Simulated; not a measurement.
## C: geometry relaxation

The run: geometry relaxation of C (slab, 2 atoms in the cell). Method and program: DFT PBE+D3(BJ), scalar-relativistic, plane waves, PAW, PAW set soft_1, no spin polarisation.

The structure derives from an entry of the Crystallography Open Database. Figures and captions count atoms from 1; the log counts them from 0 in places.

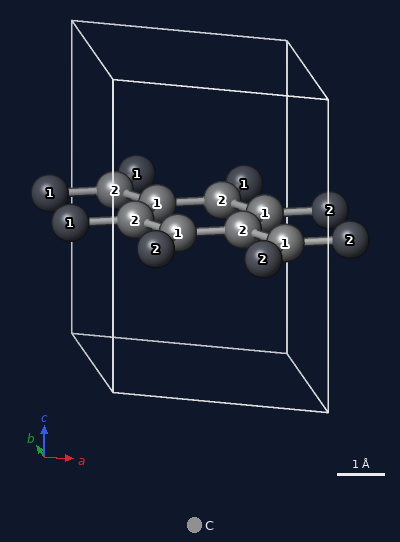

The starting structure (ball-and-stick view of the 2 × 2 repeat of the cell, with the vacuum cut short, seen slightly off an axis; neighbours outside the cell are drawn fainter; atoms are numbered from 1 in the order of the input).

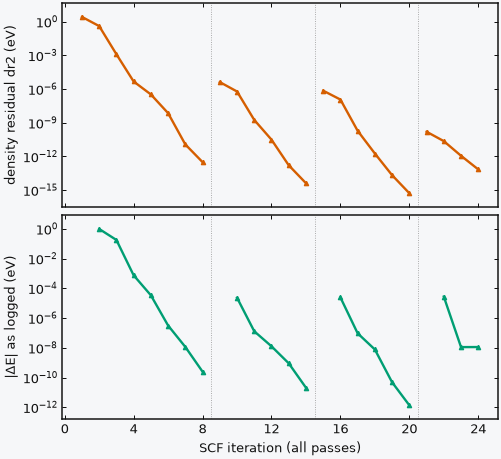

Convergence of the self-consistent field: density residual dr2 and size of the energy change against the SCF iteration. The dotted lines part the SCF passes of the relaxation: geometry steps, rejected trials and re-solves on a re-selected basis. The passes take 8, 6, 6 and 4 iterations.

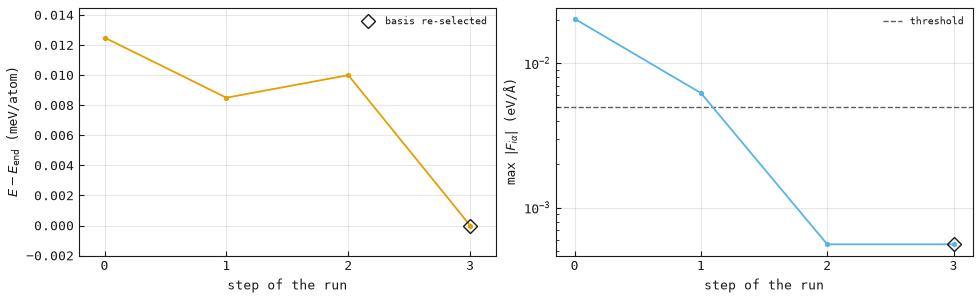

Progress of the relaxation, step by step (the first geometry is step 0 here and step 1 in the log). Over 2 geometry steps the energy falls by next to nothing (0.0 meV per atom). Largest force component: 0.02 eV/Å at the start, 0.00056 eV/Å at the end. No atom moves by more than 0.005 Å relative to the cell. A last SCF at the same geometry on a re-selected plane-wave basis shifts the energy by next to nothing (0.0 meV per atom).

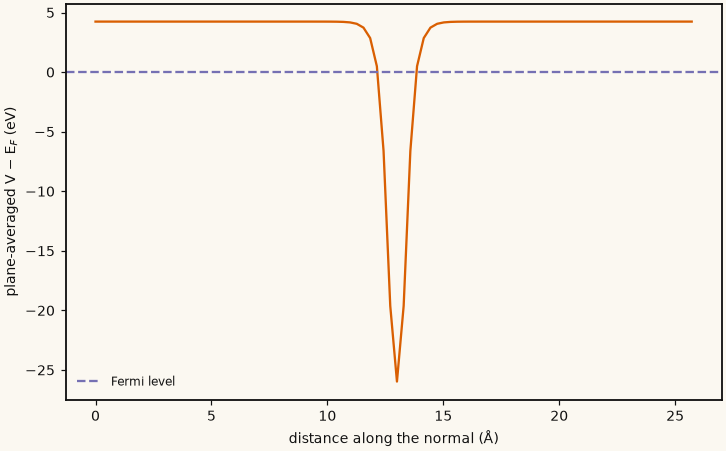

Plane average of the electrostatic potential energy of an electron across the cell, from the Fermi level. The vacuum level lies 4.24 eV above the Fermi level.

These pictures come from the run below.

## Input file
```yaml
crystal:
  lattice:
    - [2.4649574481, 0.0, 0.0]
    - [-1.2324787241, 2.1347157693, 0.0]
    - [0.0, 0.0, 26.0024170302]
  atoms:
    - { symbol: C, position: [0.6666666667, 0.3333333333, 0.4999767615] }
    - { symbol: C, position: [0.3333333333, 0.6666666667, 0.5000232385] }
  periodic: [true, true, false]
basis:
  ecutwfc: 420
kpoints:
  mp_grid: { grid: [21, 21, 1] }
hamiltonian:
  xc: pbe
  pseudopotentials: { kind: paw, paw: { folder: soft_1 } }
  dispersion: d3bj
scf:
  occupations: { method: gaussian, width: 0.1 }
output:
  forces: true
  stress: true
  eigenvalues: true
relax:
  adjacent_minimum: "off"
  f_tol: 0.005
  max_steps: 80
  cell: { stress_2d_tol: 0.02 }
```

Launch command:
```bash
dft run input.yaml --threads 1 --pin off --max-ram 3072MiB --backend cpu --events-out ev --progress --plain --runs-dir out
```

## The program's output
```
Engine: dft, x86_64-unknown-linux-gnu
Pseudopotentials: kind: paw
Pseudopotential: C, paw, valence charge 4, recommended cutoff 420 eV (normal), [file]
Functional definition: PBE
  parameter kappa = 0.804
  parameter beta = 0.06672455060314922
  exchange = pbe_x(kappa = kappa, mu = beta*pi^2/3)
  correlation = pbe_c(beta = beta)
Crystal: 2 atoms, lattice volume = 136.824 Å³
Basis set: ecut = 420 eV, 2577 PW (Γ), exchange–correlation on 36×36×360 points (8 copies of the dense FFT grid, shifted against one another)
Bands: 8, of which v1, the nominal top of the filled ones, is band 4 counted from 1 (3 counted from 0)
Symmetry: 12 space group operations
Space group: P-3m1 (ITA 164), of the structure as read, at distance tolerance 5.2e-5 Å
k-points: 48 of 441
Non-local potential: C, projectors of the file, l = 0: 2, l = 1: 2, l = 2: 1
PAW form: soft (Blöchl's): semilocal exchange-correlation on the pseudo side does not see the compensation charge
PAW one-centre angular grid: C, 110 points (default); XC on 64 Gauss nodes
Initial density: superposition of atomic densities (neutral atoms: chi_scale 0, normalization atom)
Initial wavefunctions: pseudopotential atomic-orbital guess
Functional: x = pbe(κ = 0.804, μ = 0.2195149727645171), c = pbe(β = 0.06672455060314922)
SCF iter   1: F=—  HF=-503.226904 eV  |F-HF|=—  |Δ(HF+E_count)|=         —  Δρ=4.60e-2  dr2=2.65e0  ethr=3.10e-3  ⟨swp⟩=9.2  Hψ=4153  notcnv=0
preconditioner: auto → LDOS  [metal: Δε(μ)=0.000 eV  Ē_g=18.602 eV  σ=0.100 eV  W_gap=0.00  n_scr=14 (ndim 8)  ℏωp=9.0 eV  f_vac=0.817  D(μ)=0.10/eV (n_scr^D=2)  β→1.0]
SCF iter   2: F=—  HF=-502.241996 eV  |F-HF|=—  |Δ(HF+E_count)|=   9.85e-1  Δρ=1.63e-2  dr2=4.04e-1  ethr=3.10e-3  ⟨swp⟩=4.3  Hψ=1572  notcnv=0
SCF iter   3: F=—  HF=-502.062571 eV  |F-HF|=—  |Δ(HF+E_count)|=   1.79e-1  Δρ=1.01e-3  dr2=1.26e-3  ethr=3.10e-3  ⟨swp⟩=3.9  Hψ=1346  notcnv=0
SCF iter   4: F=—  HF=-502.061818 eV  |F-HF|=—  |Δ(HF+E_count)|=   7.52e-4  Δρ=8.02e-5  dr2=4.74e-6  ethr=1.57e-5  ⟨swp⟩=3.3  Hψ=989  notcnv=0
SCF iter   5: F=—  HF=-502.061852 eV  |F-HF|=—  |Δ(HF+E_count)|=   3.40e-5  Δρ=1.50e-5  dr2=3.34e-7  ethr=1.25e-9  ⟨swp⟩=15.6  Hψ=4363  notcnv=0
iter 6 did not close the SCF: its close was put off until two iterations running show no level that it waits for move by more than its bar (scf_convergence_deferred on its scf_iter line)
SCF iter   6: F=-502.061853 eV  HF=-502.061853 eV  |F-HF|=1.00e-8  |Δ(HF+E_count)|=   3.14e-7  Δρ=2.33e-6  dr2=7.19e-9  ethr=1.25e-9  ⟨swp⟩=10.5  Hψ=2596  notcnv=0
iter 7 did not close the SCF: its close was put off until two iterations running show no level that it waits for move by more than its bar (scf_convergence_deferred on its scf_iter line)
SCF iter   7: F=-502.061853 eV  HF=-502.061853 eV  |F-HF|=2.45e-10  |Δ(HF+E_count)|=   1.14e-8  Δρ=1.25e-7  dr2=1.18e-11  ethr=8.99e-11  ⟨swp⟩=4.7  Hψ=1987  notcnv=0
SCF iter   8: F=-502.061853 eV  HF=-502.061853 eV  |F-HF|=6.37e-12  |Δ(HF+E_count)|=  2.47e-10  Δρ=1.98e-8  dr2=3.16e-13  ethr=1.00e-12  ⟨swp⟩=1.9  Hψ=1355  notcnv=0
SCF 1 converged in 8 iterations: F = -502.061853 eV  dr2 = 3.16e-13
  greatest PAW one-centre occupation: 0.673 electrons in one spin orbital (limit 2), on the C atom at site 1 (counted from 0), in its partial waves of l = 0
relax step   1: F+E_penalty+E_count = -502.06185254 eV  Δ(F+E_penalty+E_count) = +0.000e0 eV  max|allowed force component| = 2.032e-2 eV/Å  Δτ_max = 0.0000 Å  P = +0.129 N/m  Ω = 136.824 Å³  fix = [c, alpha, beta]  reactions: c +0.000 N/m  (8 SCF iters, dr2 threshold 1.00e-7 eV, accepted)
Crystal: 2 atoms, lattice volume = 136.877 Å³
Initial density: handed on by an earlier stage of this run
Initial wavefunctions: those handed on with the density
iter 1 solved again at ethr=6.95e-8 eV; its pass at ethr=3.10e-3 eV (dr2=5.56e-6 eV) is discarded
SCF iter   1: F=—  HF=-502.061838 eV  |F-HF|=—  |Δ(HF+E_count)|=         —  Δρ=6.69e-5  dr2=4.19e-6  ethr=6.95e-8  ⟨swp⟩=3.5  Hψ=2864  notcnv=0
preconditioner: auto → LDOS  [metal: Δε(μ)=0.000 eV  Ē_g=16.192 eV  σ=0.100 eV  W_gap=0.00  n_scr=14 (ndim 8)  ℏωp=9.0 eV  f_vac=0.834  D(μ)=0.10/eV (n_scr^D=2)  β→1.0]
SCF iter   2: F=—  HF=-502.061861 eV  |F-HF|=—  |Δ(HF+E_count)|=   2.33e-5  Δρ=2.14e-5  dr2=6.09e-7  ethr=5.24e-8  ⟨swp⟩=2.1  Hψ=587  notcnv=0
iter 3 did not close the SCF: its close was put off until two iterations running show no level that it waits for move by more than its bar (scf_convergence_deferred on its scf_iter line)
SCF iter   3: F=-502.061861 eV  HF=-502.061861 eV  |F-HF|=1.33e-8  |Δ(HF+E_count)|=   1.29e-7  Δρ=1.44e-6  dr2=1.79e-9  ethr=5.20e-10  ⟨swp⟩=8.8  Hψ=3081  notcnv=0
iter 4 did not close the SCF: its close was put off until two iterations running show no level that it waits for move by more than its bar (scf_convergence_deferred on its scf_iter line)
SCF iter   4: F=-502.061861 eV  HF=-502.061861 eV  |F-HF|=9.23e-10  |Δ(HF+E_count)|=   1.26e-8  Δρ=2.26e-7  dr2=3.16e-11  ethr=2.23e-11  ⟨swp⟩=3.4  Hψ=1864  notcnv=0
iter 5 did not close the SCF: its close was put off until two iterations running show no level that it waits for move by more than its bar (scf_convergence_deferred on its scf_iter line)
SCF iter   5: F=-502.061861 eV  HF=-502.061861 eV  |F-HF|=2.27e-11  |Δ(HF+E_count)|=  9.06e-10  Δρ=1.73e-8  dr2=1.66e-13  ethr=1.00e-12  ⟨swp⟩=2.7  Hψ=1599  notcnv=0
SCF iter   6: F=-502.061861 eV  HF=-502.061861 eV  |F-HF|=2.44e-12  |Δ(HF+E_count)|=  2.07e-11  Δρ=2.01e-9  dr2=4.22e-15  ethr=1.00e-12  ⟨swp⟩=1.7  Hψ=1264  notcnv=0
SCF 2 converged in 6 iterations: F = -502.061861 eV  dr2 = 4.22e-15
relax step   2: F+E_penalty+E_count = -502.06186121 eV  Δ(F+E_penalty+E_count) = -8.662e-6 eV  max|allowed force component| = 6.219e-3 eV/Å  Δτ_max = 0.0008 Å  P = +0.046 N/m  Ω = 136.877 Å³  energy of the carried Pulay correction = -1.348e-5 eV  fix = [c, alpha, beta]  reactions: c +0.000 N/m  (6 SCF iters, dr2 threshold 4.16e-8 eV, accepted)
Crystal: 2 atoms, lattice volume = 136.901 Å³
iter 1 solved again at ethr=9.79e-9 eV; its pass at ethr=3.10e-3 eV (dr2=7.83e-7 eV) is discarded
SCF iter   1: F=—  HF=-502.061833 eV  |F-HF|=—  |Δ(HF+E_count)|=         —  Δρ=2.33e-5  dr2=7.22e-7  ethr=9.79e-9  ⟨swp⟩=3.0  Hψ=2836  notcnv=0
preconditioner: auto → LDOS  [metal: Δε(μ)=0.000 eV  Ē_g=16.191 eV  σ=0.100 eV  W_gap=0.00  n_scr=14 (ndim 8)  ℏωp=9.0 eV  f_vac=0.834  D(μ)=0.10/eV (n_scr^D=2)  β→1.0]
SCF iter   2: F=—  HF=-502.061857 eV  |F-HF|=—  |Δ(HF+E_count)|=   2.45e-5  Δρ=8.79e-6  dr2=1.17e-7  ethr=9.03e-9  ⟨swp⟩=2.3  Hψ=601  notcnv=0
iter 3 did not close the SCF: its close was put off until two iterations running show no level that it waits for move by more than its bar (scf_convergence_deferred on its scf_iter line)
SCF iter   3: F=-502.061858 eV  HF=-502.061858 eV  |F-HF|=7.68e-9  |Δ(HF+E_count)|=   9.42e-8  Δρ=4.62e-7  dr2=1.94e-10  ethr=6.67e-11  ⟨swp⟩=8.1  Hψ=2918  notcnv=0
iter 4 did not close the SCF: its close was put off until two iterations running show no level that it waits for move by more than its bar (scf_convergence_deferred on its scf_iter line)
SCF iter   4: F=-502.061858 eV  HF=-502.061858 eV  |F-HF|=5.28e-11  |Δ(HF+E_count)|=   7.67e-9  Δρ=5.58e-8  dr2=1.84e-12  ethr=2.42e-12  ⟨swp⟩=3.6  Hψ=1906  notcnv=0
iter 5 did not close the SCF: its close was put off until two iterations running show no level that it waits for move by more than its bar (scf_convergence_deferred on its scf_iter line)
SCF iter   5: F=-502.061858 eV  HF=-502.061858 eV  |F-HF|=3.30e-12  |Δ(HF+E_count)|=  4.78e-11  Δρ=5.96e-9  dr2=2.17e-14  ethr=1.00e-12  ⟨swp⟩=2.6  Hψ=1439  notcnv=0
SCF iter   6: F=-502.061858 eV  HF=-502.061858 eV  |F-HF|=5.68e-13  |Δ(HF+E_count)|=  1.36e-12  Δρ=6.30e-10  dr2=5.37e-16  ethr=1.00e-12  ⟨swp⟩=1.1  Hψ=1037  notcnv=0
SCF 3 converged in 6 iterations: F = -502.061858 eV  dr2 = 5.37e-16
relax step   3: F+E_penalty+E_count = -502.06185755 eV  Δ(F+E_penalty+E_count) = +3.654e-6 eV  max|allowed force component| = 5.583e-4 eV/Å  Δτ_max = 0.0002 Å  P = +0.007 N/m  Ω = 136.901 Å³  energy of the carried Pulay correction = -1.986e-5 eV  fix = [c, alpha, beta]  reactions: c +0.000 N/m  (6 SCF iters, dr2 threshold 5.34e-9 eV, accepted)
Initial wavefunctions: pseudopotential atomic-orbital guess (no wavefunctions were taken with the density)
iter 1 solved again at ethr=1.98e-7 eV; its pass at ethr=3.10e-3 eV (dr2=1.58e-5 eV) is discarded
SCF iter   1: F=—  HF=-502.061850 eV  |F-HF|=—  |Δ(HF+E_count)|=         —  Δρ=1.35e-6  dr2=1.60e-10  ethr=1.98e-7  ⟨swp⟩=5.2  Hψ=5323  notcnv=0
eigensolver tolerance schedule: the retry pair's looser diagonalisation over-reported the residual by 99155.95 of it (diagonalisation noise at an unbounded share of the residual, at the tolerance the schedule requests for it); recorded, not acted on — ethr = c·dr2/N_el stays at c = 1.0e-1
preconditioner: auto → LDOS  [metal: Δε(μ)=0.000 eV  Ē_g=16.182 eV  σ=0.100 eV  W_gap=0.00  n_scr=14 (ndim 8)  ℏωp=9.0 eV  f_vac=0.834  D(μ)=0.10/eV (n_scr^D=2)  β→1.0]
SCF iter   2: F=—  HF=-502.061878 eV  |F-HF|=—  |Δ(HF+E_count)|=   2.78e-5  Δρ=2.80e-7  dr2=2.34e-11  ethr=2.00e-12  ⟨swp⟩=5.2  Hψ=1075  notcnv=0
iter 3 met the thresholds in force, and the SCF goes on: an eigenvalue changes by 6.85 meV, over its tolerance of 1.00 meV (output.eigenvalues, Limitations)
SCF iter   3: F=-502.061878 eV  HF=-502.061878 eV  |F-HF|=1.12e-8  |Δ(HF+E_count)|=   1.11e-8  Δρ=6.74e-8  dr2=1.16e-12  ethr=1.00e-12  ⟨swp⟩=12.3  Hψ=3261  notcnv=0
SCF iter   4: F=-502.061878 eV  HF=-502.061878 eV  |F-HF|=6.14e-12  |Δ(HF+E_count)|=   1.12e-8  Δρ=7.70e-9  dr2=7.09e-14  ethr=1.00e-12  ⟨swp⟩=6.7  Hψ=2207  notcnv=0
SCF 4 converged in 4 iterations: F = -502.061878 eV  dr2 = 7.09e-14
relax step   4: F+E_penalty+E_count = -502.06187803 eV  Δ(F+E_penalty+E_count) = -2.048e-5 eV  max|allowed force component| = 5.582e-4 eV/Å  Δτ_max = 0.0000 Å  P = +0.008 N/m  Ω = 136.901 Å³  fix = [c, alpha, beta]  reactions: c +0.000 N/m  stress off target by 7.79e-3 N/m on what of the cell is left free  SCF on the basis re-selected at this cell (its energy is not comparable with the rows above)  (4 SCF iters)
basis re-selected at this cell: Δ(F+E_penalty+E_count) = -2.048e-5 eV, ΔP = +0.001 N/m vs the last step (what re-selecting the basis moved, of the pressure what is left beyond the Pulay correction that the steps carried, after the strain that the cell walked since its last selection, with what the two solves' SCF thresholds leave and, on support functions, any second-order correction that the steps lacked; it is no measure of the basis error at this ecutwfc). This SCF's stress stands 7.79e-3 N/m from its target on what of the cell is left free (relax.cell.stress_2d_tol is 2.00e-2 N/m) and its largest allowed force component is 5.58e-4 eV/Å (relax.f_tol is 5.00e-3 eV/Å): within both
SCF converged after 4 iterations
an eigenvalue changed by more than its tolerance at an iteration that met the thresholds in force, so the SCF went on 1 time: the last check found none over its tolerance
Free energy (F): -502.061878 eV
Harris-Foulkes:  -502.061878 eV  (|F-HF|=6.14e-12)
Internal energy: -502.061366 eV  (E = F + TS)
E sigma→0 (E₀):  -502.061622 eV
Entropy (-TS):   -0.000512 eV (-0.256 meV/atom)
Fermi energy:    -4.243093 eV
--- Per-component energies (eV) ---
  E_band       = -107.163399
  E_kinetic    = 176.910799
  E_local      = -6737.313605  (includes V_loc(G=0)·N_el)
  E_nonlocal   = 46.863402
  E_hartree    = 3268.807865
  E_xc         = -93.855447
  E_vxc        = -115.561907  (∫ρ·V_xc dr)
  E_paw        = -200.193010  (= ΣΔE_a)
  E_vpaw       = -15.677860  (= ΣTr[D̂ρ^β])
  E_aug_tail   = 0.000033  (compensation charges beyond the density's cutoff)
  E_ewald      = 3036.895723
  E_disp       = -0.177126  (pairwise vdW)
  E_smearing   = -0.000512  (= −TS)
  E_closure    = 0.000000  (closes the sum)
  Σ components = -502.061878   (vs F -502.061878, Δ=0.00e0)
--- Forces (eV/Å), atoms counted from 1 ---
  atom   1  C      0.00000000    -0.00000000    -0.00055824
  atom   2  C     -0.00000000     0.00000000     0.00055824
  max |Σ_I F_I| component: 7.40e-17 eV/Å
--- 2D stress c σ (N/m, compression-positive) ---
        0.007791       0.000000      -0.000000
        0.000000       0.007791       0.000000
       -0.000000       0.000000       0.000000
  P = ½ c Tr σ = 0.0078 N/m
--- Band table (eV; the first three rows and the last of 48) ---
  k-point 0: bands = ["-23.7731", "-11.8688", "-7.2874", "-7.2874", "-0.9831 (-0.9832°)", "-0.2138 (-0.2222°)", "0.3813", "0.5777"]
  k-point 1: bands = ["-23.7196", "-11.8047", "-7.5078", "-7.4034", "-0.9104 (-0.9105°)", "-0.1400 (-0.1483°)", "0.4558", "0.6520"]
  k-point 2: bands = ["-23.5591", "-11.6127", "-8.1262", "-7.7214", "-0.6922 (-0.6923°)", "0.0813 (0.0732°)", "0.6793", "0.8747"]
  k-point 47: bands = ["-16.8522", "-16.8522", "-14.8165", "-4.2431", "-4.2431", "6.3743", "8.6272", "8.6272"]
  ° read free of the cell's end (the report's vacuum.weakly_bound_levels)
--- Relaxed structure (3 steps of the walk, 3 accepted, 1 SCFs on fresh bases) ---
  F+E_penalty+E_count = -502.06187803 eV   max|allowed force component| = 5.582e-4 eV/Å   (the final SCF, on the basis selected at the relaxed cell)
  cell:  # Å, volume = 136.9015 Å³
    - [2.4656524428982602, 2.8875700926621084e-11, 5.160862338809195e-85]
    - [-1.232826221474137, 2.1353176524386153, -1.7109651367525998e-84]
    - [5.444105936911324e-84, -1.7697664866994457e-83, 26.0024170302]
  atoms:
    - { symbol: C, position: [0.6666666666666665, 0.33333333333333326, 0.5000006383045792] }
    - { symbol: C, position: [0.3333333333333332, 0.6666666666666665, 0.49999936169542064] }
```

## Trajectory as extended XYZ (Å, eV, eV/Å), 4 frames, from step=1 to step=4
```
2
Lattice="2.4650 0.0000 0.0000 -1.2325 2.1347 0.0000 0.0000 0.0000 26.0024" Properties=species:S:1:pos:R:3:forces:R:3 step=1 energy=-502.06185
C     1.2325    0.7116   13.0006    0.0000   0.0000   0.0203
C     0.0000    1.4231   13.0018    0.0000   0.0000  -0.0203
2
Lattice="2.4654 0.0000 0.0000 -1.2327 2.1351 0.0000 0.0000 0.0000 26.0024" Properties=species:S:1:pos:R:3:forces:R:3 step=2 energy=-502.06186
C     1.2327    0.7117   13.0014    0.0000   0.0000  -0.0062
C     0.0000    1.4234   13.0010    0.0000   0.0000   0.0062
2
Lattice="2.4657 0.0000 0.0000 -1.2328 2.1353 0.0000 0.0000 0.0000 26.0024" Properties=species:S:1:pos:R:3:forces:R:3 step=3 energy=-502.06186
C     1.2328    0.7118   13.0012    0.0000   0.0000  -0.0006
C     0.0000    1.4235   13.0012    0.0000   0.0000   0.0006
2
Lattice="2.4657 0.0000 0.0000 -1.2328 2.1353 0.0000 0.0000 0.0000 26.0024" Properties=species:S:1:pos:R:3:forces:R:3 step=4 energy=-502.06188
C     1.2328    0.7118   13.0012    0.0000   0.0000  -0.0006
C     0.0000    1.4235   13.0012    0.0000   0.0000   0.0006
```

## Results in brief

```csv
quantity,value
outcome,converged
electrons treated,8
free energy,−502.0619 eV
"work function, top face",4.24 eV
"work function, bottom face",4.24 eV
Fermi energy,−4.243 eV
gap on the k-point mesh,none (metallic)
final volume,136.90 Å³
work function (upper face),4.24 eV
largest force (length of the vector) at the end,0.001 eV/Å
hardware,"1 thread of AMD EPYC (Zen 3), 32 GiB of memory available, shared host"
wall time,15 s
peak memory,0.46 GiB
```
